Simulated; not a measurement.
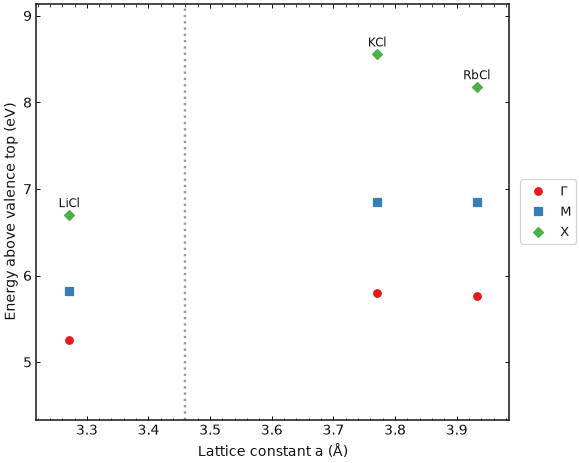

Lowest conduction level at each named k point, counted from the valence-band top at M, for four CsCl-type crystals against the lattice constant, each in a cell relaxed with r2SCAN. All by the program with r2SCAN, without spin-orbit coupling, no moments; potentials: built-in PAW set.

```csv
compound,a (Å),k mesh,Γ (eV),M (eV),X (eV)
LiCl,3.271,8×8×8,5.25,5.82,6.70
KCl,3.771,8×8×8,5.80,6.84,8.56
RbCl,3.932,6×6×6,5.76,6.85,8.18
```

NaCl (a = 3.460 Å, dotted line) is left out. Estimate its value at Γ.

Answer. A straight line through the other values at Γ gives 5.44 eV. The run gives 4.92 eV at Γ, 6.20 eV at M and 7.80 eV at X, so the line misses by 0.52 eV: a straight line in the lattice constant doesn't capture this level.

With the valence top at M, which of these have their lowest conduction level there too?

Answer. Not one of them; LiCl has it at Γ, NaCl has it at Γ, KCl has it at Γ and RbCl has it at Γ.

The PAW data sets were made with another functional. LDA, GGA and most meta-GGA functionals understate gaps. The usual form of LiCl is rocksalt. The usual form of NaCl is rocksalt. The usual form of KCl is rocksalt. The usual form of RbCl is rocksalt.

Time and hardware: 4 timed runs behind this (r2SCAN single point; inputs of 2 atoms) needed 1.3 to 6.3 s of wall time each, on 2 to 4 threads of AMD EPYC 7R43 (Zen 3), where recorded. Launch command of the longest: `dft run input.yaml --threads 2 --pin off --max-ram 2211MiB --backend cpu --events-out ev --progress --plain --runs-dir out`. Some hosts were shared, and the program was a development build.
